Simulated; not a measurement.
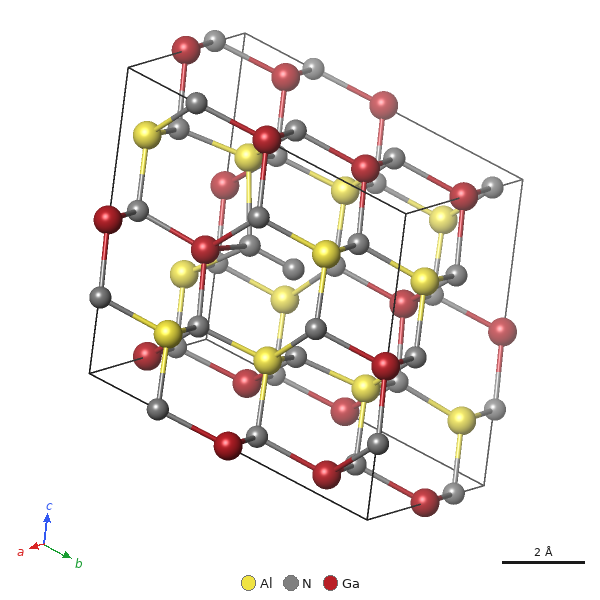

Structure drawing (ball-and-stick), viewed slightly off an axis. The lines enclose the supercell; boundary atoms appear with their images. The host is AlGaN$_{2}$, in a cell of 32 sites, and the cell carries a charge of +1.

Q: What kind of defect was put in?

A: Nitrogen on a gallium site (an antisite). It is bonded to one N at about 1.2 Å.

Results below were computed with an electronic-structure code, DFT PBE, scalar-relativistic, plane waves, PAW; the settings were a cutoff energy of 420 eV, a 2×2×2 grid in reciprocal space, Gaussian smearing of 0.01 eV, collinear spins.

Q: Does a spin moment come with the defect?

A: Yes, a net moment of 1.0 μB per cell in this solution.

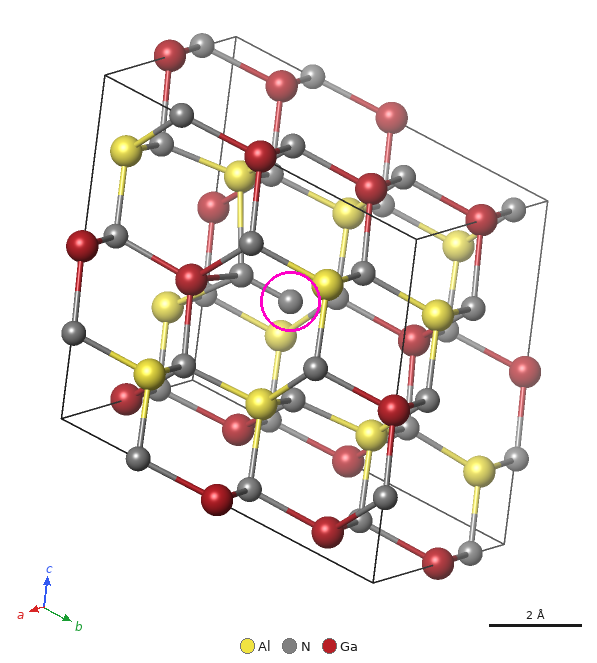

The same cell with a ring at the defect's site.

The atoms were relaxed in the host's cell with the program, DFT PBE, scalar-relativistic, plane waves, PAW.

Cost: the PBE relaxation behind this (32 atoms in its input) needed 5.4 min of wall time on 4 threads of Arm Neoverse N1, with a peak memory of 1.3 GiB. The machine was shared, and the program was a development build.
